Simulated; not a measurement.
**Zr4ZnSi4Te4: geometry relaxation (part 1 of 2)**

System: Zr4ZnSi4Te4 (13 atoms in the cell).
Method: DFT PBE+D3(BJ), scalar-relativistic, plane waves, PAW, no spin polarisation.

The structure derives from an entry of the Crystallography Open Database. It belongs to a series of runs on one base structure; here: 1 Zn put on empty site 1 of 2 host cells, relaxed.

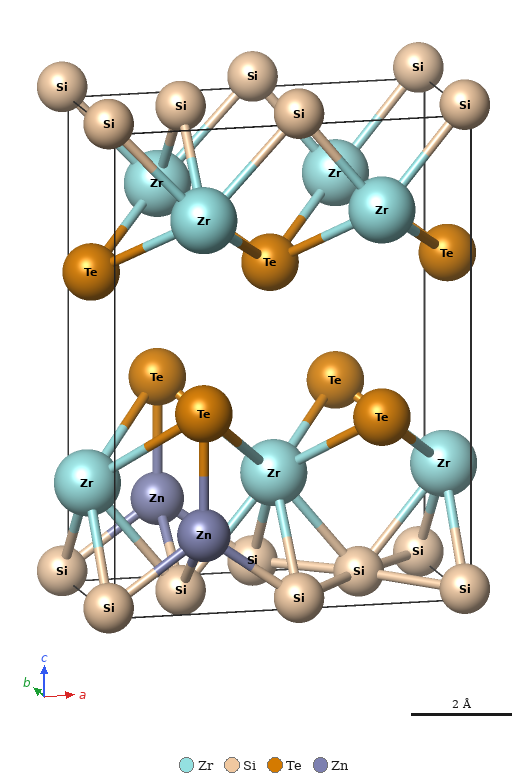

*The structure as given in the input (ball-and-stick view of the cell of the calculation, seen slightly off an axis). An atom can appear more than once, as a periodic image.*

## The input
```yaml
crystal:
  lattice:
    - [7.410951821, 0.0, 0.0]
    - [0.0, 3.7061071095, 0.0]
    - [0.0, 0.0, 9.9650218176]
  atoms:
    - { symbol: Zr, position: [0.5115803607, 0.5, 0.2425917005] }
    - { symbol: Zr, position: [-0.0115803607, 0.5, 0.2425917005] }
    - { symbol: Zr, position: [0.25, 0.0, 0.8120723155] }
    - { symbol: Zr, position: [0.75, 0.0, 0.8141691722] }
    - { symbol: Si, position: [-0.0172364853, 0.0, 0.0223557032] }
    - { symbol: Si, position: [0.5172364853, 0.0, 0.0223557032] }
    - { symbol: Si, position: [0.25, 0.5, 0.0104381728] }
    - { symbol: Si, position: [0.75, 0.5, 0.0292098072] }
    - { symbol: Te, position: [-0.0011124642, 0.5, 0.6777342403] }
    - { symbol: Te, position: [0.5011124642, 0.5, 0.6777342403] }
    - { symbol: Te, position: [0.25, 0.0, 0.4128244672] }
    - { symbol: Te, position: [0.75, 0.0, 0.3860973254] }
    - { symbol: Zn, position: [0.25, 0.0, 0.1617792779] }
basis:
  ecutwfc: 420
kpoints:
  mp_grid: { grid: [4, 8, 4] }
hamiltonian:
  xc: pbe
  dispersion: d3bj
scf:
  occupations: { method: gaussian, width: 0.1 }
output:
  forces: true
  stress: true
  eigenvalues: true
  write_density: true
  write_potential: true
  elf: true
  volumetric_format: npy
relax:
  adjacent_minimum: "off"
  f_tol: 0.025
  max_steps: 70
  cell: { stress_tol: 0.12 }
```

Launch command:
```bash
dft run input.yaml --threads 2 --pin off --max-ram 5120MiB --backend cpu --events-out ev --progress --plain --runs-dir out
```

## Log
```
Engine: dft, x86_64-unknown-linux-gnu
Pseudopotentials: kind: paw
Pseudopotential: Zr, paw, valence charge 12, recommended cutoff 420 eV (normal), Zr.paw
Pseudopotential: Si, paw, valence charge 4, recommended cutoff 420 eV (normal), Si.paw
Pseudopotential: Te, paw, valence charge 16, recommended cutoff 420 eV (normal), Te.paw
Pseudopotential: Zn, paw, valence charge 12, recommended cutoff 420 eV (normal), Zn.paw
Functional definition: PBE
  parameter kappa = 0.804
  parameter beta = 0.06672455060314922
  exchange = pbe_x(kappa = kappa, mu = beta*pi^2/3)
  correlation = pbe_c(beta = beta)
Crystal: 13 atoms, lattice volume = 273.697 Å³
Basis set: ecut = 420 eV, 5349 PW (Γ), exchange–correlation on 100×50×144 points (8 copies of the dense FFT grid, shifted against one another)
Bands: 84, of which v1, the nominal top of the filled ones, is band 70 counted from 1 (69 counted from 0)
Symmetry: 4 space group operations
Space group: Pmm2 (ITA 25), of the structure as read, at distance tolerance 6.5e-5 Å
k-points: 45 of 128 (time reversal used)
Non-local potential: Zr, projectors of the file, l = 0: 3, l = 1: 2, l = 2: 2, l = 3: 2
Non-local potential: Si, projectors of the file, l = 0: 2, l = 1: 2, l = 2: 2
Non-local potential: Te, projectors of the file, l = 0: 2, l = 1: 2, l = 2: 2, l = 3: 2
Non-local potential: Zn, projectors of the file, l = 0: 2, l = 1: 2, l = 2: 3, l = 3: 1
PAW form: soft (Blöchl's): semilocal exchange-correlation on the pseudo side does not see the compensation charge
PAW one-centre angular grid: Zr, 590 points (default); XC on 64 Gauss nodes
PAW one-centre angular grid: Si, 110 points (default); XC on 64 Gauss nodes
PAW one-centre angular grid: Te, 590 points (default); XC on 64 Gauss nodes
PAW one-centre angular grid: Zn, 590 points (default); XC on 64 Gauss nodes
Initial density: superposition of atomic densities (neutral atoms: chi_scale 0, normalization atom), corrected by the library's trained network
Initial wavefunctions: pseudopotential atomic-orbital guess
Functional: x = pbe(κ = 0.804, μ = 0.2195149727645171), c = pbe(β = 0.06672455060314922)
SCF iter   1: F=—  HF=-50531.987177 eV  |F-HF|=—  |Δ(HF+E_count)|=         —  Δρ=3.87e-3  dr2=1.49e-1  ethr=1.77e-3  ⟨swp⟩=6.7  Hψ=15588  notcnv=0  defer=4
preconditioner: auto → Kerker (q_TF=auto, 2.440 Å⁻¹)  [metal: Δε(μ)=0.035 eV  Ē_g=7.294 eV  σ=0.100 eV  W_gap=0.19  n_scr=64 (ndim 8)  ℏωp=18.5 eV  f_vac=0.000  D(μ)=3.79/eV (n_scr^D=14)]
SCF iter   2: F=—  HF=-50531.983317 eV  |F-HF|=—  |Δ(HF+E_count)|=   3.86e-3  Δρ=2.25e-3  dr2=5.18e-2  ethr=1.06e-4  ⟨swp⟩=1.0  Hψ=4366  notcnv=0  defer=6
SCF iter   3: F=—  HF=-50531.981980 eV  |F-HF|=—  |Δ(HF+E_count)|=   1.34e-3  Δρ=7.35e-4  dr2=7.53e-3  ethr=3.70e-5  ⟨swp⟩=2.1  Hψ=4311  notcnv=0  defer=6
SCF iter   4: F=—  HF=-50531.981043 eV  |F-HF|=—  |Δ(HF+E_count)|=   9.37e-4  Δρ=4.39e-4  dr2=1.86e-3  ethr=5.38e-6  ⟨swp⟩=2.0  Hψ=4764  notcnv=0  defer=6
SCF iter   5: F=—  HF=-50531.980914 eV  |F-HF|=—  |Δ(HF+E_count)|=   1.29e-4  Δρ=3.77e-4  dr2=5.88e-4  ethr=1.33e-6  ⟨swp⟩=2.0  Hψ=4785  notcnv=0  defer=6
SCF iter   6: F=—  HF=-50531.980780 eV  |F-HF|=—  |Δ(HF+E_count)|=   1.33e-4  Δρ=1.23e-4  dr2=8.51e-5  ethr=4.20e-7  ⟨swp⟩=2.0  Hψ=4806  notcnv=0  defer=6
SCF iter   7: F=—  HF=-50531.980474 eV  |F-HF|=—  |Δ(HF+E_count)|=   3.07e-4  Δρ=3.14e-5  dr2=7.91e-6  ethr=6.08e-8  ⟨swp⟩=2.0  Hψ=5071  notcnv=0  defer=6
SCF iter   8: F=—  HF=-50531.980474 eV  |F-HF|=—  |Δ(HF+E_count)|=   3.65e-7  Δρ=1.11e-5  dr2=5.99e-7  ethr=5.65e-9  ⟨swp⟩=2.0  Hψ=4422  notcnv=0  defer=6
SCF iter   9: F=-50531.980474 eV  HF=-50531.980474 eV  |F-HF|=3.95e-8  |Δ(HF+E_count)|=   8.38e-8  Δρ=3.56e-6  dr2=8.44e-8  ethr=7.14e-11  ⟨swp⟩=12.9  Hψ=28548  notcnv=0
SCF 1 converged in 9 iterations: F = -50531.980474 eV  dr2 = 8.44e-8
  greatest PAW one-centre occupation: 0.998 electrons in one spin orbital (limit 2), on the Te atom at site 10 (counted from 0), in its partial waves of l = 2
relax step   1: F+E_penalty+E_count = -50531.98047404 eV  Δ(F+E_penalty+E_count) = +0.000e0 eV  max|allowed force component| = 1.253e-1 eV/Å  Δτ_max = 0.0000 Å  P = +0.126 GPa  Ω = 273.697 Å³  (9 SCF iters, dr2 threshold 1.00e-7 eV, accepted)
Crystal: 13 atoms, lattice volume = 277.361 Å³
Basis set: ecut = 420 eV, 5421 PW (Γ), exchange–correlation on 100×50×144 points (8 copies of the dense FFT grid, shifted against one another)
Initial density: handed on by an earlier stage of this run
Initial wavefunctions: those handed on with the density
iter 1 solved again at ethr=4.75e-5 eV; its pass at ethr=3.10e-3 eV (dr2=6.65e-2 eV) is discarded
SCF iter   1: F=—  HF=-50531.988697 eV  |F-HF|=—  |Δ(HF+E_count)|=         —  Δρ=3.28e-3  dr2=6.53e-2  ethr=4.75e-5  ⟨swp⟩=1.0  Hψ=17358  notcnv=0
preconditioner: auto → Kerker (q_TF=auto, 2.434 Å⁻¹)  [metal: Δε(μ)=0.001 eV  Ē_g=7.287 eV  σ=0.100 eV  W_gap=0.01  n_scr=64 (ndim 8)  ℏωp=18.4 eV  f_vac=0.000  D(μ)=2.96/eV (n_scr^D=10)]
SCF iter   2: F=—  HF=-50531.979092 eV  |F-HF|=—  |Δ(HF+E_count)|=   9.61e-3  Δρ=1.75e-3  dr2=1.85e-2  ethr=4.67e-5  ⟨swp⟩=1.1  Hψ=3796  notcnv=0
SCF iter   3: F=—  HF=-50531.975582 eV  |F-HF|=—  |Δ(HF+E_count)|=   3.51e-3  Δρ=4.61e-4  dr2=1.65e-3  ethr=1.32e-5  ⟨swp⟩=2.0  Hψ=6453  notcnv=0
SCF iter   4: F=—  HF=-50531.975518 eV  |F-HF|=—  |Δ(HF+E_count)|=   6.44e-5  Δρ=4.88e-4  dr2=6.38e-4  ethr=1.18e-6  ⟨swp⟩=2.0  Hψ=5152  notcnv=0
SCF iter   5: F=—  HF=-50531.974999 eV  |F-HF|=—  |Δ(HF+E_count)|=   5.18e-4  Δρ=1.58e-4  dr2=1.66e-4  ethr=4.56e-7  ⟨swp⟩=2.0  Hψ=5057  notcnv=0
SCF iter   6: F=—  HF=-50531.974995 eV  |F-HF|=—  |Δ(HF+E_count)|=   4.58e-6  Δρ=5.15e-5  dr2=4.06e-5  ethr=1.19e-7  ⟨swp⟩=2.0  Hψ=5008  notcnv=0
SCF iter   7: F=—  HF=-50531.974995 eV  |F-HF|=—  |Δ(HF+E_count)|=   2.96e-7  Δρ=1.71e-5  dr2=6.27e-6  ethr=2.90e-8  ⟨swp⟩=2.0  Hψ=4585  notcnv=0
SCF iter   8: F=-50531.974994 eV  HF=-50531.974995 eV  |F-HF|=3.55e-7  |Δ(HF+E_count)|=   3.97e-7  Δρ=7.10e-6  dr2=4.34e-7  ethr=7.00e-10  ⟨swp⟩=9.4  Hψ=27262  notcnv=0
SCF 2 converged in 8 iterations: F = -50531.974994 eV  dr2 = 4.34e-7
relax step   2: F+E_penalty+E_count = -50531.97499427 eV  Δ(F+E_penalty+E_count) = +5.480e-3 eV  max|allowed force component| = 1.824e-1 eV/Å  Δτ_max = 0.0710 Å  P = +0.081 GPa  Ω = 277.361 Å³  energy of the carried Pulay correction = -8.479e-4 eV  (8 SCF iters, dr2 threshold 9.81e-7 eV, rejected (line search))
Crystal: 13 atoms, lattice volume = 275.552 Å³
Basis set: ecut = 420 eV, 5397 PW (Γ), exchange–correlation on 100×50×144 points (8 copies of the dense FFT grid, shifted against one another)
iter 1 solved again at ethr=1.42e-5 eV; its pass at ethr=3.10e-3 eV (dr2=1.99e-2 eV) is discarded
SCF iter   1: F=—  HF=-50531.989154 eV  |F-HF|=—  |Δ(HF+E_count)|=         —  Δρ=1.95e-3  dr2=2.17e-2  ethr=1.42e-5  ⟨swp⟩=2.1  Hψ=14844  notcnv=0
preconditioner: auto → Kerker (q_TF=auto, 2.437 Å⁻¹)  [metal: Δε(μ)=0.061 eV  Ē_g=7.262 eV  σ=0.100 eV  W_gap=0.33  n_scr=64 (ndim 8)  ℏωp=18.4 eV  f_vac=0.000  D(μ)=3.37/eV (n_scr^D=10)]
SCF iter   2: F=—  HF=-50531.985763 eV  |F-HF|=—  |Δ(HF+E_count)|=   3.39e-3  Δρ=1.03e-3  dr2=6.34e-3  ethr=1.42e-5  ⟨swp⟩=1.8  Hψ=4641  notcnv=0
SCF iter   3: F=—  HF=-50531.984485 eV  |F-HF|=—  |Δ(HF+E_count)|=   1.28e-3  Δρ=2.79e-4  dr2=5.52e-4  ethr=4.53e-6  ⟨swp⟩=2.0  Hψ=6455  notcnv=0
SCF iter   4: F=—  HF=-50531.984455 eV  |F-HF|=—  |Δ(HF+E_count)|=   2.93e-5  Δρ=2.99e-4  dr2=1.97e-4  ethr=3.94e-7  ⟨swp⟩=2.0  Hψ=5171  notcnv=0
SCF iter   5: F=—  HF=-50531.984378 eV  |F-HF|=—  |Δ(HF+E_count)|=   7.77e-5  Δρ=8.58e-5  dr2=4.07e-5  ethr=1.41e-7  ⟨swp⟩=2.0  Hψ=5082  notcnv=0
SCF iter   6: F=—  HF=-50531.984315 eV  |F-HF|=—  |Δ(HF+E_count)|=   6.27e-5  Δρ=2.83e-5  dr2=1.03e-5  ethr=2.91e-8  ⟨swp⟩=2.0  Hψ=5032  notcnv=0
SCF iter   7: F=—  HF=-50531.984080 eV  |F-HF|=—  |Δ(HF+E_count)|=   2.35e-4  Δρ=9.45e-6  dr2=2.02e-6  ethr=7.37e-9  ⟨swp⟩=2.0  Hψ=4530  notcnv=0
SCF iter   8: F=—  HF=-50531.984080 eV  |F-HF|=—  |Δ(HF+E_count)|=   1.11e-7  Δρ=3.49e-6  dr2=1.33e-7  ethr=1.44e-9  ⟨swp⟩=2.0  Hψ=4546  notcnv=0
SCF iter   9: F=—  HF=-50531.984080 eV  |F-HF|=—  |Δ(HF+E_count)|=   1.56e-8  Δρ=1.33e-6  dr2=2.07e-8  ethr=9.52e-11  ⟨swp⟩=2.0  Hψ=6306  notcnv=0
SCF iter  10: F=—  HF=-50531.984080 eV  |F-HF|=—  |Δ(HF+E_count)|=   2.62e-9  Δρ=5.00e-7  dr2=1.78e-9  ethr=1.48e-11  ⟨swp⟩=2.5  Hψ=5686  notcnv=0
SCF iter  11: F=-50531.984080 eV  HF=-50531.984080 eV  |F-HF|=2.11e-10  |Δ(HF+E_count)|=  3.64e-11  Δρ=2.09e-7  dr2=3.22e-10  ethr=1.00e-12  ⟨swp⟩=7.2  Hψ=18788  notcnv=0
SCF 3 converged in 11 iterations: F = -50531.984080 eV  dr2 = 3.22e-10
relax step   3: F+E_penalty+E_count = -50531.98408015 eV  Δ(F+E_penalty+E_count) = -3.606e-3 eV  max|allowed force component| = 2.231e-2 eV/Å  Δτ_max = 0.0243 Å  P = -0.019 GPa  Ω = 275.552 Å³  energy of the carried Pulay correction = -4.308e-4 eV  (11 SCF iters, accepted)
Initial wavefunctions: pseudopotential atomic-orbital guess (no wavefunctions were taken with the density)
iter 1 solved again at ethr=1.45e-6 eV; its pass at ethr=3.10e-3 eV (dr2=2.03e-3 eV) is discarded
SCF iter   1: F=—  HF=-50531.984576 eV  |F-HF|=—  |Δ(HF+E_count)|=         —  Δρ=1.12e-4  dr2=7.66e-7  ethr=1.45e-6  ⟨swp⟩=2.9  Hψ=23435  notcnv=0
eigensolver tolerance schedule: the retry pair's looser diagonalisation over-reported the residual by 2643.33 of it (diagonalisation noise at an unbounded share of the residual, at the tolerance the schedule requests for it); recorded, not acted on — ethr = c·dr2/N_el stays at c = 1.0e-1
preconditioner: auto → Kerker (q_TF=auto, 2.437 Å⁻¹)  [metal: Δε(μ)=0.054 eV  Ē_g=7.272 eV  σ=0.100 eV  W_gap=0.29  n_scr=64 (ndim 8)  ℏωp=18.4 eV  f_vac=0.000  D(μ)=3.30/eV (n_scr^D=10)]
SCF iter   2: F=—  HF=-50531.984468 eV  |F-HF|=—  |Δ(HF+E_count)|=   1.08e-4  Δρ=5.71e-5  dr2=2.41e-7  ethr=5.47e-10  ⟨swp⟩=3.0  Hψ=7699  notcnv=0
SCF iter   3: F=—  HF=-50531.984533 eV  |F-HF|=—  |Δ(HF+E_count)|=   6.46e-5  Δρ=8.11e-6  dr2=4.55e-8  ethr=1.72e-10  ⟨swp⟩=2.0  Hψ=5142  notcnv=0
SCF iter   4: F=—  HF=-50531.984533 eV  |F-HF|=—  |Δ(HF+E_count)|=   6.84e-7  Δρ=1.04e-6  dr2=1.66e-9  ethr=3.25e-11  ⟨swp⟩=2.0  Hψ=5302  notcnv=0
SCF iter   5: F=-50531.984533 eV  HF=-50531.984533 eV  |F-HF|=2.91e-11  |Δ(HF+E_count)|=   9.58e-9  Δρ=2.69e-7  dr2=2.13e-10  ethr=1.00e-12  ⟨swp⟩=8.7  Hψ=20935  notcnv=0
SCF 4 converged in 5 iterations: F = -50531.984533 eV  dr2 = 2.13e-10
relax step   4: F+E_penalty+E_count = -50531.98453321 eV  Δ(F+E_penalty+E_count) = -4.531e-4 eV  max|allowed force component| = 2.234e-2 eV/Å  Δτ_max = 0.0000 Å  P = -0.018 GPa  Ω = 275.552 Å³  stress off target by 5.69e-2 GPa  SCF on the basis re-selected at this cell (its energy is not comparable with the rows above)  (5 SCF iters)
```

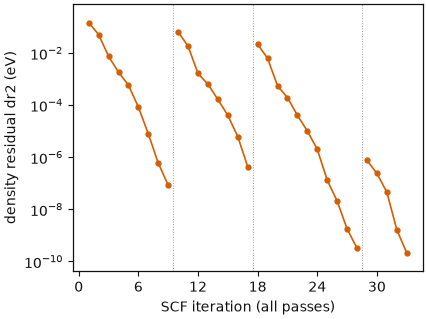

*Convergence of the self-consistent field: density residual dr2 against the SCF iteration. The dotted lines part the SCF passes of the relaxation: geometry steps, rejected trials and re-solves on a re-selected basis.*

The passes take 9, 8, 11 and 5 iterations.

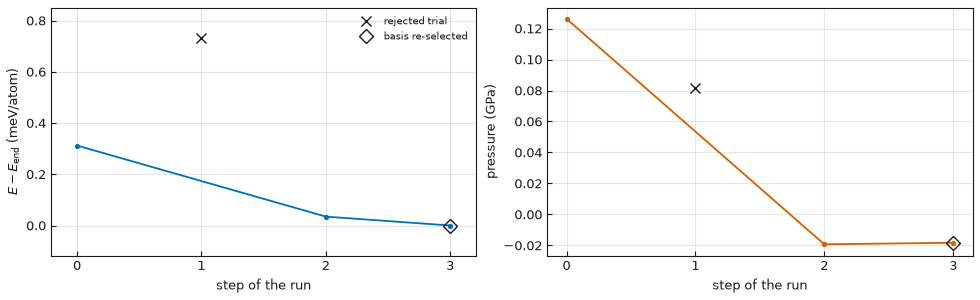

*Progress of the relaxation, step by step (the first geometry is step 0 here and step 1 in the log).*

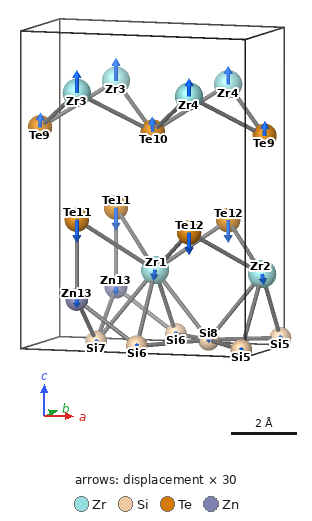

*The starting structure with the displacements (without the part carried along by the change of the cell) as blue arrows, magnified 30 times (ball-and-stick view of the cell of the calculation, seen slightly off an axis).*

The largest moves relative to the cell, 0.024 Å, are those of Zr3 and Te11. By element the largest moves are Te 0.024 Å, Zr 0.024 Å, Zn 0.009 Å, Si 0.003 Å. The volume changes by +0.7 %, with a 7.411 → 7.410 Å (0.0 %), b 3.706 → 3.710 Å (+0.1 %), c 9.965 → 10.023 Å (+0.6 %). Distances before and after: Zr3–Te10 2.948 → 2.956 Å, Zr4–Te10 2.947 → 2.954 Å, Zr3–Si5 2.883 → 2.877 Å, Zr4–Si8 2.833 → 2.827 Å. The space group stays Pmm2 (No. 25). The energy falls by 0.3 meV per atom in 2 geometry steps. Largest force component: 0.13 eV/Å at the start, 0.022 eV/Å at the end. The pressure goes from 0.13 to −0.02 GPa. The line search rejected the trial step at point 1 (counted from 0) and went back. A last SCF at the same geometry on a re-selected plane-wave basis shifts the energy by next to nothing (0.0 meV per atom). (Atoms are counted from 1 in the order of the input.)

```
basis re-selected at this cell: Δ(F+E_penalty+E_count) = -4.531e-4 eV, ΔP = +0.001 GPa vs the last step (what re-selecting the basis moved, of the pressure what is left beyond the Pulay correction that the steps carried, after the strain that the cell walked since its last selection, with what the two solves' SCF thresholds leave and, on support functions, any second-order correction that the steps lacked; it is no measure of the basis error at this ecutwfc). This SCF's stress stands 5.69e-2 GPa from its target on what of the cell is left free (relax.cell.stress_tol is 1.20e-1 GPa) and its largest allowed force component is 2.23e-2 eV/Å (relax.f_tol is 2.50e-2 eV/Å): within both
SCF converged after 5 iterations
Free energy (F): -50531.984533 eV
Harris-Foulkes:  -50531.984533 eV  (|F-HF|=2.91e-11)
Internal energy: -50531.968050 eV  (E = F + TS)
E sigma→0 (E₀):  -50531.976292 eV
Entropy (-TS):   -0.016483 eV (-1.268 meV/atom)
Fermi energy:    12.395180 eV
```

Cost: the PBE+D3(BJ) cell relaxation behind this (13 atoms in its input) took 3.2 min on 2 threads of Intel Xeon Platinum 8488C (Sapphire Rapids), with a peak memory of 1.2 GiB. The machine was shared, and the program was a development build.
